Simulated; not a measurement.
A structure file:

```yaml
crystal:
  lattice:
    - [3.08966, 0.00000, 0.00000]
    - [0.00000, 3.08966, 0.00000]
    - [0.00000, 0.00000, 3.08966]
  atoms:
    - { symbol: W, position: [0.00000, 0.00000, 0.00000] }
    - { symbol: W, position: [0.50000, 0.50000, 0.50000] }
```

**Describe what this structure looks like.**

The element is tungsten. The symmetry is that of Im-3m (No. 229), on a body-centred cubic lattice. The structure is of the kind named body-centred cubic (W type). The cell holds two atoms. W bonds to eight W in a cubic arrangement at 2.68 Å. Some metal-metal contacts may not be counted. The bonds build a three-dimensional framework.

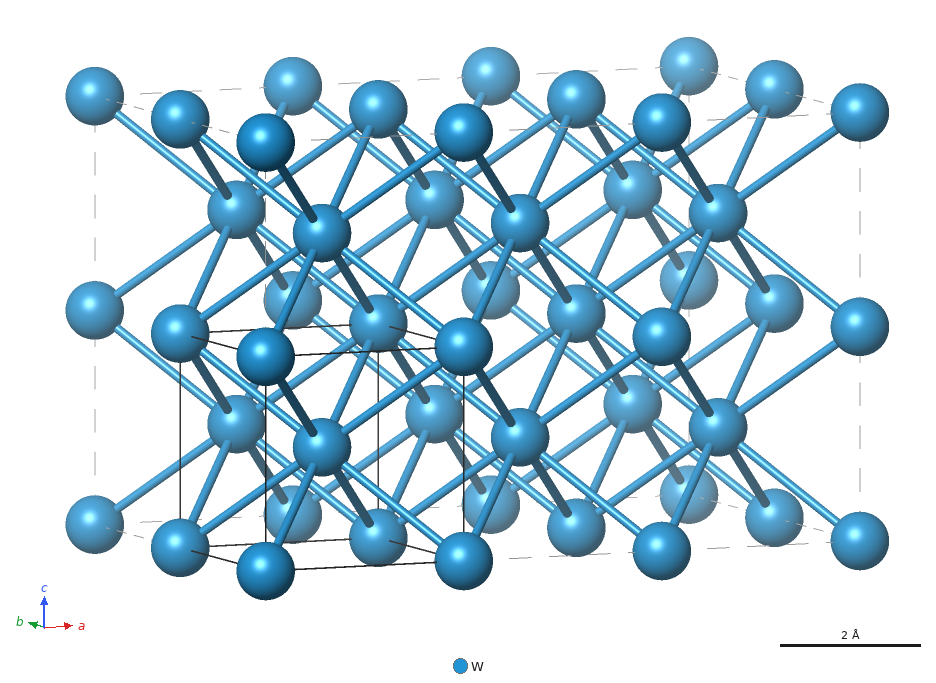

Structure drawing (ball-and-stick), viewed slightly off an axis. Solid lines give the conventional unit cell, repeated here 3×2×2 times.

The cell started as a structure as deposited in the Crystallography Open Database. The cell was then strained or its atoms displaced on purpose. It went into a calculation with the program.

At this level of theory the cell isn't at rest (compressed, at 28 GPa), so its distances can differ from those at equilibrium, the more so the softer the solid.

The r2SCAN single point behind this took 3.2 s (wall time) on one thread of Arm Neoverse V2, with a peak memory of 0.39 GiB. The command was `dft run input.yaml --threads 1 --pin off --max-ram 2560MiB --backend cpu --events-out ev --progress --plain --runs-dir out`. The host was shared, and the program was a development build.
